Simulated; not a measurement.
# Ti: single-point calculation (part 2 of 2)

Continued. System: Ti (slab, 16 atoms in the cell). Method: DFT PBE, scalar-relativistic, plane waves, PAW, PAW set soft_1, no spin polarisation; cutoff 420 eV, 4×4×1 k-mesh, Gaussian smearing of 0.1 eV. The structure derives from an entry of the Crystallography Open Database.

Geometry of the input (Å; fractional positions):
```
6.5107  0.0000  0.0000
0.0000  6.5107  0.0000
0.0000  0.0000  20.1794
Ti 0.2500  0.2500  0.1982
Ti 0.2500  0.7500  0.1982
Ti 0.7500  0.2500  0.1982
Ti 0.7500  0.7500  0.1982
Ti 0.0000  0.0000  0.2789
Ti 0.0000  0.5000  0.2789
Ti 0.5000  0.0000  0.2789
Ti 0.5000  0.5000  0.2789
Ti 0.2500  0.2500  0.3552
Ti 0.2500  0.7500  0.3552
Ti 0.7500  0.2500  0.3552
Ti 0.7500  0.7500  0.3552
Ti 0.0000  0.0000  0.4301
Ti 0.0000  0.5000  0.4301
Ti 0.5000  0.0000  0.4301
Ti 0.5000  0.5000  0.4301
```

## Output, continued
```
  k-point 0: bands = ["-54.8532", "-54.8391", "-54.8391", "-54.8292", "-54.7251", "-54.7076", "-54.7076", "-54.6974", "-54.1224", "-54.0821", "-54.0821", "-54.0714", "-53.9790", "-53.9790", "-53.9680", "-53.9472", "-31.2363", "-31.2363", "-31.2224", "-31.1851", "-31.1683", "-31.1683", "-31.1510", "-31.1510", "-31.1193", "-31.1193", "-31.0976", "-31.0609", "-31.0585", "-31.0585", "-31.0579", "-31.0579", "-31.0230", "-31.0230", "-30.9937", "-30.9937", "-30.9190", "-30.9190", "-30.8758", "-30.8758", "-30.5143", "-30.5143", "-30.5113", "-30.5113", "-30.4863", "-30.4826", "-30.4826", "-30.3756", "-30.3756", "-30.3753", "-30.3054", "-30.2936", "-30.2936", "-30.2058", "-30.1908", "-30.1908", "-30.1289", "-30.1289", "-30.1280", "-30.1280", "-30.1057", "-30.1057", "-30.0737", "-30.0737", "-3.0893", "-1.5286", "-0.2655", "-0.2655", "-0.2447", "-0.2447", "0.0413", "0.2512", "0.2571", "0.2611", "0.3181", "0.3181", "0.3184", "0.3266", "0.3266", "1.3011", "1.3036", "1.3378", "1.4870", "1.4870", "1.7922", "1.7922", "1.8070", "1.8070", "1.8186", "1.8186", "1.9611", "1.9611", "2.0040", "2.0040", "2.0414", "2.0414", "2.3789", "2.4935", "2.5331", "2.5331", "2.5353", "2.5353", "2.8728", "2.9497", "2.9497", "2.9699", "2.9699", "3.0884", "3.0884", "3.2089", "3.2158", "3.2158", "3.3748", "3.3748", "3.6668", "3.6668"]
  k-point 1: bands = ["-54.8511", "-54.8411", "-54.8376", "-54.8307", "-54.7225", "-54.7101", "-54.7061", "-54.6989", "-54.1175", "-54.0895", "-54.0806", "-54.0730", "-53.9774", "-53.9729", "-53.9697", "-53.9508", "-31.2338", "-31.2296", "-31.2240", "-31.1957", "-31.1613", "-31.1497", "-31.1489", "-31.1254", "-31.1164", "-31.1132", "-31.1012", "-31.0831", "-31.0559", "-31.0559", "-31.0435", "-31.0390", "-31.0231", "-31.0186", "-31.0164", "-30.9980", "-30.9417", "-30.9128", "-30.9022", "-30.8822", "-30.5225", "-30.5218", "-30.5104", "-30.5030", "-30.4887", "-30.4785", "-30.4750", "-30.4088", "-30.3685", "-30.3616", "-30.3155", "-30.3054", "-30.2789", "-30.1982", "-30.1818", "-30.1637", "-30.1337", "-30.1288", "-30.1255", "-30.1224", "-30.1102", "-30.1072", "-30.0878", "-30.0858", "-2.8323", "-1.3167", "-1.1116", "-0.2208", "-0.0667", "-0.0542", "0.1631", "0.3006", "0.3147", "0.3161", "0.3498", "0.4717", "0.4996", "0.5011", "0.5252", "1.3438", "1.3460", "1.3496", "1.3592", "1.3779", "1.4169", "1.6670", "1.6843", "1.8002", "1.8403", "1.8883", "1.8968", "1.9188", "2.0003", "2.0620", "2.0803", "2.1396", "2.2342", "2.3625", "2.4420", "2.4593", "2.5685", "2.6202", "2.7425", "2.7857", "2.9917", "3.0172", "3.0310", "3.0656", "3.1175", "3.1798", "3.2063", "3.2218", "3.3194", "3.3554", "3.3555", "3.4320"]
  k-point 2: bands = ["-54.8461", "-54.8461", "-54.8342", "-54.8342", "-54.7163", "-54.7163", "-54.7025", "-54.7025", "-54.1047", "-54.1047", "-54.0768", "-54.0768", "-53.9735", "-53.9735", "-53.9606", "-53.9606", "-31.2285", "-31.2285", "-31.2135", "-31.2135", "-31.1503", "-31.1503", "-31.1142", "-31.1142", "-31.1044", "-31.1044", "-31.0894", "-31.0894", "-31.0707", "-31.0707", "-31.0535", "-31.0535", "-31.0082", "-31.0082", "-30.9920", "-30.9920", "-30.9634", "-30.9634", "-30.8976", "-30.8976", "-30.5307", "-30.5307", "-30.5020", "-30.5020", "-30.4753", "-30.4753", "-30.4586", "-30.4586", "-30.3475", "-30.3475", "-30.3326", "-30.3326", "-30.2306", "-30.2306", "-30.1487", "-30.1487", "-30.1210", "-30.1210", "-30.1191", "-30.1191", "-30.1139", "-30.1139", "-30.1129", "-30.1129", "-2.1133", "-2.1133", "-0.7714", "-0.7714", "0.2934", "0.2934", "0.3037", "0.3037", "0.3067", "0.3067", "0.5172", "0.5172", "0.8805", "0.8805", "0.8815", "0.8815", "0.9556", "0.9556", "1.5078", "1.5078", "1.5099", "1.5099", "1.6648", "1.6648", "1.7159", "1.7159", "1.7463", "1.7463", "2.1190", "2.1190", "2.2541", "2.2541", "2.3452", "2.3452", "2.4103", "2.4103", "2.4532", "2.4532", "2.5156", "2.5156", "2.9647", "2.9647", "2.9886", "2.9886", "3.0767", "3.0767", "3.2176", "3.2176", "3.2968", "3.2968", "3.4093", "3.4093"]
  k-point 5: bands = ["-54.8401", "-54.8401", "-54.8401", "-54.8401", "-54.7094", "-54.7094", "-54.7094", "-54.7094", "-54.0916", "-54.0916", "-54.0916", "-54.0916", "-53.9662", "-53.9662", "-53.9662", "-53.9662", "-31.2193", "-31.2193", "-31.2193", "-31.2193", "-31.1078", "-31.1078", "-31.1078", "-31.1078", "-31.0858", "-31.0858", "-31.0858", "-31.0858", "-31.0734", "-31.0734", "-31.0734", "-31.0734", "-30.9881", "-30.9881", "-30.9881", "-30.9881", "-30.9700", "-30.9700", "-30.9700", "-30.9700", "-30.5071", "-30.5071", "-30.5071", "-30.5071", "-30.4455", "-30.4455", "-30.4455", "-30.4455", "-30.3819", "-30.3819", "-30.3819", "-30.3819", "-30.1915", "-30.1915", "-30.1915", "-30.1915", "-30.1295", "-30.1295", "-30.1295", "-30.1295", "-30.0905", "-30.0905", "-30.0905", "-30.0905", "-1.2541", "-1.2541", "-1.2541", "-1.2541", "0.0650", "0.0650", "0.0650", "0.0650", "1.0215", "1.0215", "1.0215", "1.0215", "1.0649", "1.0649", "1.0649", "1.0649", "1.1448", "1.1448", "1.1448", "1.1448", "1.4659", "1.4659", "1.4659", "1.4659", "1.5789", "1.5789", "1.5789", "1.5789", "2.0276", "2.0276", "2.0276", "2.0276", "2.1469", "2.1469", "2.1469", "2.1469", "2.3669", "2.3669", "2.3669", "2.3669", "2.8201", "2.8201", "2.8201", "2.8201", "2.9409", "2.9409", "2.9409", "2.9409", "3.0482", "3.0482", "3.0482", "3.0482"]
```

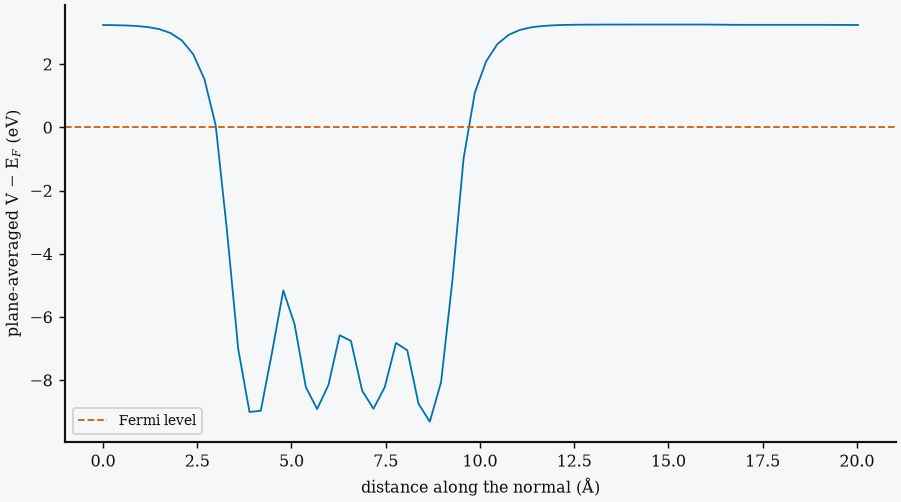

Figure 1. Plane average of the electrostatic potential energy of an electron across the cell, from the Fermi level. The vacuum level lies 3.25 eV above the Fermi level.

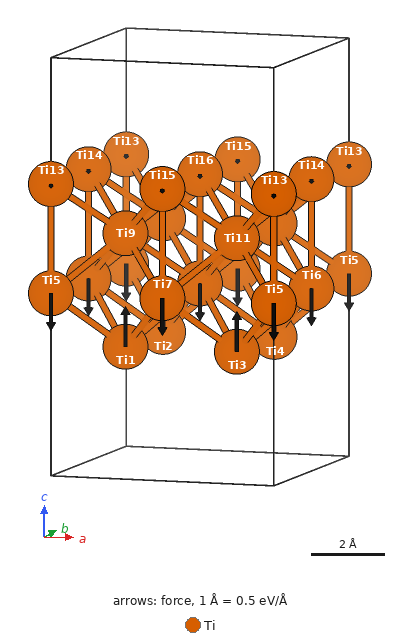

Figure 2. Forces on the atoms as black arrows (ball-and-stick view of the cell of the calculation, with the vacuum cut short, seen slightly off an axis; atoms are numbered from 1 in the order of the input); the smallest are left out. The largest act on Ti1, Ti2, Ti3, Ti4 (0.57 eV/Å); Ti5, Ti6, Ti7, Ti8 (0.53 eV/Å). The geometry is not a stationary point of this energy.

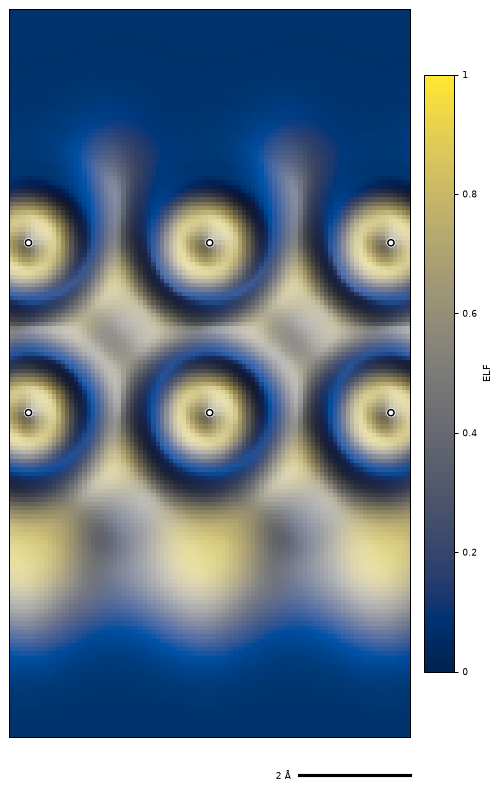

Figure 3. ELF on the (100) plane of the calculation cell, a cut from vacuum to vacuum. Circles mark the nuclei in the plane (Ti). Atoms in the plane: Ti. Ti–Ti (3.05 Å): the ELF is about 0.40 at the midpoint (metallic bonding. The strong features right at Ti lie inside the PAW spheres (semicore, d or f shells) and say nothing about bonding. In a PAW calculation such maps are meaningful between the atoms, not at the nuclei.

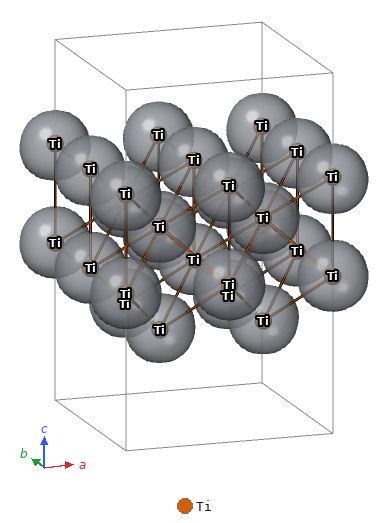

Figure 4. Isosurface of the valence charge density (pseudo) at 0.3 e/Å³ (grey), seen slightly off an axis. Sticks mark near contacts. At this value the density breaks into separate islands; it holds about 80 % of the electrons treated as valence (semicore included). It is pinched off along the Ti–Ti (2.75 Å), Ti–Ti (2.82 Å) and Ti–Ti (3.05 Å) contacts. On the grid the lowest density along these lines, outside the cores, is 0.22 e/Å³ (Ti–Ti, 2.75 Å), 0.2 e/Å³ (Ti–Ti, 2.82 Å) and 0.21 e/Å³ (Ti–Ti, 3.05 Å).

Time and hardware: a run of the PBE single point behind this (16 atoms in its input) took 27 s (wall time) on 4 threads of Intel Xeon Platinum 8259CL (Skylake/Cascade Lake), with a peak memory of 2 GiB. Command: `dft run input.yaml --threads 4 --pin off --max-ram 12288MiB --backend cpu --events-out ev --progress --plain --runs-dir out`. The host was shared, so the time is rough. The program was a development build.
